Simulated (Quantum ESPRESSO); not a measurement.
# Energy of CuO along an even scaling of the cell

System: CuO (4 atoms in the cell).
Method: Kohn-Sham DFT of a periodic cell, PBEsol, GBRV 1.5 PBEsol, no spin polarisation (Quantum ESPRESSO 7.5).

The 7 runs differ only in the geometry, by an even scaling of the cell at fixed fractional positions. The structure derives from a Materials Project entry.

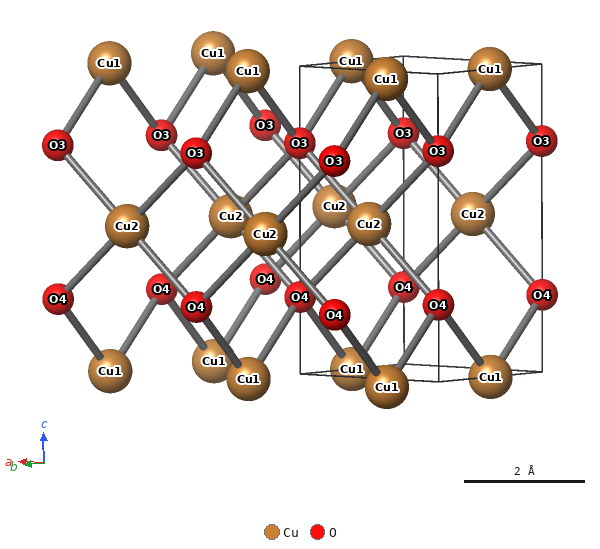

Figure 1. The structure of run 4 (ball-and-stick view of the cell of the calculation, repeated 2 × 2 × 1, seen at an oblique angle; atoms are numbered from 1 in the order of the input). An atom can appear more than once, as a periodic image.

## Input of run 4
```
&CONTROL
  calculation = 'scf'
  prefix = 'pwscf'
  outdir = './tmp'
  pseudo_dir = './pseudo'
  tstress = .true.
  disk_io = 'nowf'
/
&SYSTEM
  ibrav = 0
  nat = 4
  ntyp = 2
  ecutwfc = 56
  ecutrho = 448
  nbnd = 34
  occupations = 'smearing'
  smearing = 'fd'
  degauss = 0.00367493
/
&ELECTRONS
  conv_thr = 8d-10
  electron_maxstep = 120
  mixing_beta = 0.5
/
ATOMIC_SPECIES
Cu    63.5460 cu_pbesol_v1.2.uspp.F.UPF
O     15.9990 o_pbesol_v1.2.uspp.F.UPF
CELL_PARAMETERS angstrom
   2.8795009639    0.0000000000    0.0000000000
   0.0390727580    2.8792794796    0.0000000000
   0.0174953863    0.0172449008    5.1763391994
ATOMIC_POSITIONS crystal
Cu     0.0000000000    0.5000000000    0.0000000000
Cu     0.5000000000    0.0000000000    0.5000000000
O      0.9984239700    0.0016717800    0.7498871000
O      0.0015760300    0.9983282200    0.2501129000
K_POINTS automatic
5 5 3 0 0 0
```

Command:
```bash
OMP_NUM_THREADS=1 pw.x -in pw.in > pw.out
```

Run 2 differs from it as follows:
```diff
-   2.8795009639    0.0000000000    0.0000000000
-   0.0390727580    2.8792794796    0.0000000000
-   0.0174953863    0.0172449008    5.1763391994
+   2.8405840181    0.0000000000    0.0000000000
+   0.0385446830    2.8403655272    0.0000000000
+   0.0172589332    0.0170118330    5.1063800938
```

## Results, with one run withheld

```tsv
run	volume per atom (Å³)	free energy per atom, from the lowest run given (meV)	pressure (GPa)
1	10.085	17.92	10.46
2	10.300	?	?
3	10.515	0.67	1.85
4	10.729	0.00	−1.67
5	10.944	3.85	−4.92
6	11.158	11.77	−7.76
7	11.373	23.29	−10.27
```

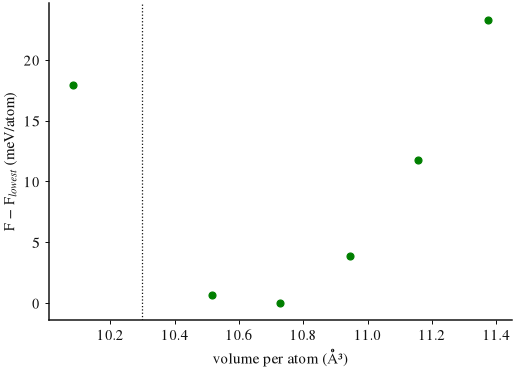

Figure 2. Free energy per atom of the runs given; the dotted line marks run 2.

Estimate the energy of run 2 from the others.

A cubic polynomial in V^(−2/3) (the Birch–Murnaghan form), fitted to the 6 runs given, misses them by at most 0.02 meV per atom. With x = V^(−2/3) − 0.20484 Å⁻², it reads F = 0.60624 − 1056.6 x + 3.0422e+05 x² + 4.9019e+05 x³ (meV per atom). At run 2 it gives 6.43 meV per atom, and the run itself gives 6.47. The slope of the fit gives a pressure −dF/dV of 6.35 GPa there, and the run prints 5.98 GPa. The two needn't agree exactly: the fit is approximate, and the printed stress carries an error of its own. The fit has its minimum at 10.651 Å³ per atom, where V d²F/dV² gives 175 GPa. Cell shape and fractional positions are held, so this is the stiffness under even scaling; the relaxed bulk modulus wasn't computed.

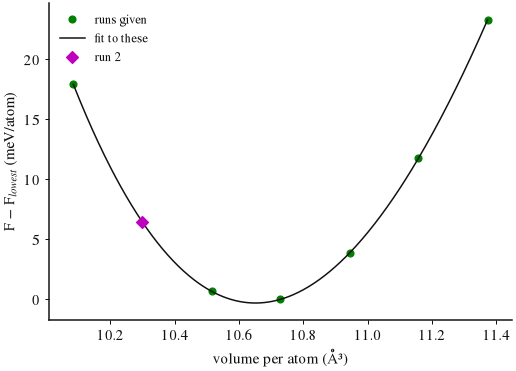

Figure 3. The fit and the withheld run.

## Some lines of the output (run 2)
```
[...]
     total energy              =    -871.36761958 Ry
     total energy              =    -871.36636154 Ry
     total energy              =    -871.36698772 Ry
     total energy              =    -871.36711925 Ry
     total energy              =    -871.36710690 Ry
     total energy              =    -871.36712528 Ry
     total energy              =    -871.36712658 Ry
     total energy              =    -871.36712674 Ry
     total energy              =    -871.36712677 Ry
     the Fermi energy is    11.7688 ev
!    total energy              =    -871.36712677 Ry
     The total energy is F=E-TS. E is the sum of the following terms:
     Computing stress (Cartesian axis) and pressure
          total   stress  (Ry/bohr**3)                   (kbar)     P=       59.82
```

Notes: Points of doubt noted for this run: coarse mesh. The run has no spin polarisation, so a magnetic state may lie lower.

Time and hardware: 7 timed runs behind this (PBEsol single point; inputs of 4 atoms) needed 55 s to 1.9 min of wall time each (median 68 s), on one thread of Intel Xeon Platinum 8259CL (Skylake/Cascade Lake). The hosts were shared with other jobs, which can slow a run.
